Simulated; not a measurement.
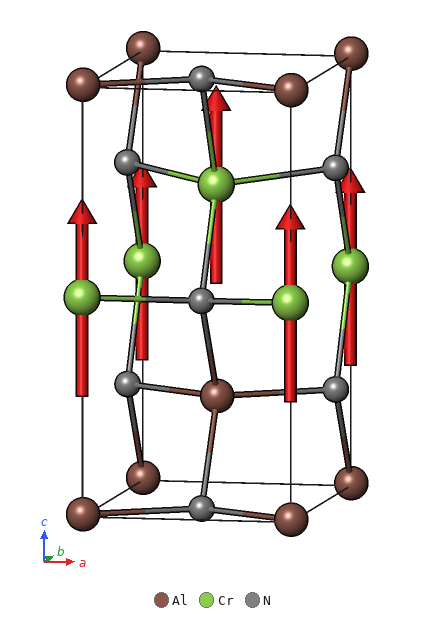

The figure gives a ball-and-stick picture of the atoms, viewed slightly off an axis. The simulation cell is drawn as a box. Arrows are the site magnetic moments above 0.25 μB (those induced on non-metal atoms are left out); longer means larger, and red and blue are up and down (without spin-orbit coupling the axis itself is arbitrary).

This is the state reached for AlCrN2. Level of theory and settings: DFT PBE, scalar-relativistic, plane waves, PAW, wavefunction cutoff 420 eV, a 12×8×6 mesh of k-points, Gaussian smearing of 0.1 eV, collinear spins.

Characterise the magnetic order.

Ferromagnetic (within this cell). Site moments: 2 Cr +1.9 μB. The net spin moment of the whole cell is 5.0 μB, including what lies between the atoms and on sites without an arrow.

The initial geometry was a structure based on an entry of the Materials Project. A relaxation with the program, DFT PBE, scalar-relativistic, plane waves, PAW gave the geometry drawn.

Cost: the PBE cell relaxation behind this (8 atoms in its input) took 8.5 min of wall time on 2 threads of Arm Neoverse V1, with a peak memory of 0.88 GiB. The host was shared with other jobs. The program was a development build.
